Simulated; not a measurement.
# Calculations on GaSb

Part 1: Relaxation

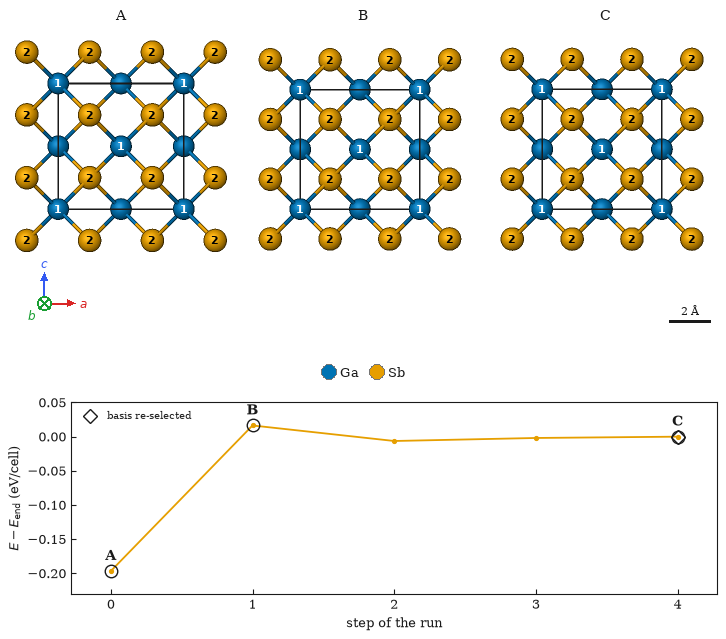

Frames of a relaxation of a crystal of GaSb (set up in F-43m), marked on the history of the run. Style: ball-and-stick. Shown: the conventional cell (4 times the calculation's cell), along the b axis. Lengths and directions refer to the drawn axes.

Case: relaxed at 9 GPa.

The calculation used an electronic-structure code, DFT PBE, scalar-relativistic, plane waves, PAW. (plane-wave cutoff 420 eV; k-point mesh 12 × 12 × 12; occupations fermi dirac; smearing width 0.15 eV; target pressure 9 GPa; no spin polarisation; cell and atoms relaxed; force threshold 0.001 eV/Å; at most 60 steps)

**What happens along the run?**

The atoms keep their places relative to the cell (all moves are under 0.005 Å). The drawn cell changes as follows: a = b = c 6.216 → 5.925 Å (−4.7 %); the volume changes by −13.4 %. Some distances before and after: Ga1–Sb2 2.691 → 2.565 Å. The space group stays F-43m (No. 216). The energy rises by 0.197 eV per cell of the calculation in 3 accepted moves (4 points after the start). With the target pressure of 9 GPa, the enthalpy E + pV changes by −0.255 eV per cell of the calculation. All forces vanish by symmetry, so only the cell relaxes. The pressure goes from 0.00 to 9.00 GPa. The SCF was repeated once at an unchanged geometry on a basis and grid sized afresh for the cell, which shifted the energy by 1.9 meV per cell of the calculation at most. Energy changes below include the shifts from bases selected anew. From step 0 to 1: volume −13.9 %, energy +0.213 eV per cell of the calculation. From step 1 to 4: volume +0.6 %, energy −16.4 meV per cell of the calculation.

Part 2: Relaxation

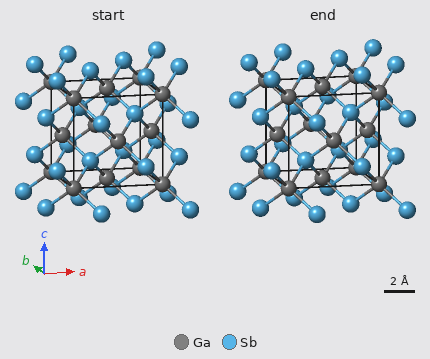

The structure of solid GaSb (set up in F-43m) before (left) and after (right) a relaxation, at one scale.

The picture is a ball-and-stick view of the conventional cell (4 times the calculation's cell), seen slightly off an axis. Lengths and directions refer to the drawn axes.

Theory: DFT PBE, scalar-relativistic, plane waves, PAW. Set-up: plane-wave cutoff 420 eV; k-point mesh 12 × 12 × 12; occupations gaussian; smearing width 0.1 eV; no spin polarisation; cell and atoms relaxed; force threshold 0.005 eV/Å; at most 80 steps.

Q: Describe what moved and what it gained.

A: Over 3 accepted moves (5 points after the start) the energy falls by 19.0 meV per cell of the calculation. All forces vanish by symmetry, so only the cell relaxes. The pressure goes from 2.33 to 0.00 GPa. The SCF was repeated twice at an unchanged geometry on a basis and grid sized afresh for the cell, which shifted the energy by 0.5 meV per cell of the calculation at most. No atom moves by more than 0.005 Å relative to the cell. The drawn cell changes as follows: a = b = c 6.118 → 6.214 Å (+1.6 %); the volume changes by +4.8 %. Some distances before and after: Ga–Sb 2.649 → 2.691 Å. The space group stays F-43m (No. 216).

Part 3: A change

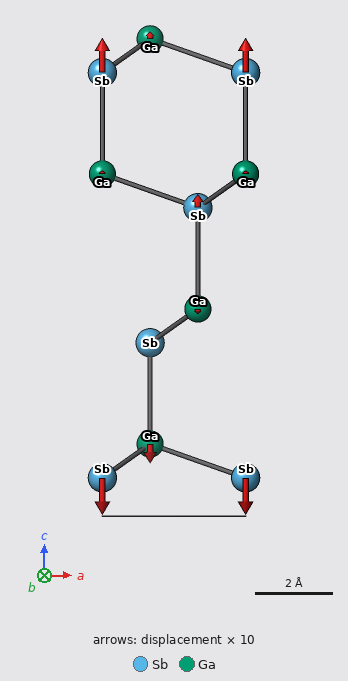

A (1 1 1) slab of GaSb as cut from the relaxed bulk. The red arrows show how the atoms are displaced, magnified 10 times. The picture is a ball-and-stick view of the 1 × 2 repeat of the cell, outlined in the plane, without the vacuum, seen along the b axis.

Computed with an electronic-structure code, DFT PBEsol, scalar-relativistic, plane waves, PAW. Set-up: plane-wave cutoff 420 eV; occupations gaussian; smearing width 0.1 eV; no spin polarisation. The k-mesh is chosen for each cell (9×9×10, 9×9×1).

Q: Describe the change and its computed effect.

A: The atoms of the slab are relaxed at the bulk's in-plane cell. The surface energy (mean of the two faces) falls from 0.92 to 0.91 J/m². The top spacing, between the Ga and Sb planes, goes from 0.88 to 0.81 Å (−8.1 %), the bottom one (Sb to Ga) from 0.88 to 0.93 Å (+5.3 %). The cell doesn't change. The largest move relative to the layer's centre is that of a Sb atom, 0.098 Å along the normal (−c). Largest moves by element: Sb 0.098 Å, Ga 0.051 Å. Some distances before and after: Ga–Sb 2.646 → 2.623 to 2.728 Å.

Wall time of the runs, where recorded: PBEsol single point (2 runs, 2 to 8 atoms), 18 to 46 s each on one thread; PBE cell relaxation (2 runs, 2 atoms), 9.5 s to 2 min each on 1 to 2 threads; PBEsol relaxation (8 atoms), 2.6 min on one thread. They ran on various AMD EPYC and Intel Xeon processors. Launch command of the longest: `dft run input.yaml --threads 1 --pin off --max-ram 2560MiB --backend cpu --events-out ev --progress --plain --runs-dir out`. This isn't a like-for-like benchmark. The hosts were shared with other jobs. The program was a development build.
